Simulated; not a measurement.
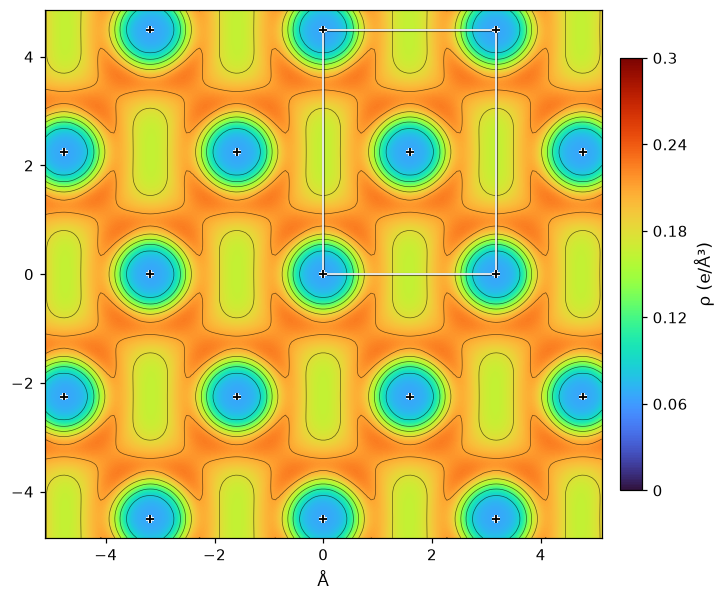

The valence electron density on a plane through atoms (crosses mark nuclei in the plane).

Level of theory: DFT PBEsol, scalar-relativistic, plane waves, PAW.

Candidates:
A. Ge, a = 4.06 Å, b = 4.06 Å, c = 5.49 Å, α = 90.00°, β = 90.00°, γ = 90.00°. Space group I4₁/amd; changed on purpose from its base cell (strain +0.015 along x and y, -0.030 along z, atoms carried along).
B. Al, a = 3.18 Å, b = 3.18 Å, c = 3.18 Å, α = 90.00°, β = 90.00°, γ = 90.00°. Space group Im-3m; a cell that goes back to a database of computed crystals (as listed there, or changed since), not necessarily the ambient phase; computed pressure about 2 GPa in this cell; computed without spin polarisation.
C. MoS, a = 3.46 Å, b = 3.46 Å, c = 6.92 Å, α = 60.00°, β = 60.00°, γ = 60.00°. Space group Fm-3m; started from the rock salt prototype, which need not be the ambient phase; the program warned that a starting moment wasn't kept; spin-polarised, but the moments vanished.

**Which candidate gave the map?**

Candidate B: Al on the (011) plane of the conventional cell, which holds Al. Al–Al (2.76 Å): the density is about 0.22 e/Å³ at the midpoint.

Run times: 3 timed runs behind this (PBEsol single point) took 2.9 to 25 s of wall time each, on one thread of Intel Xeon at 2.7 GHz. Launch command: `dft run input.yaml --threads 1 --pin off --max-ram 2560MiB --backend cpu --events-out ev --progress --plain --runs-dir out`. The hosts were shared with other jobs. The program was a development build.
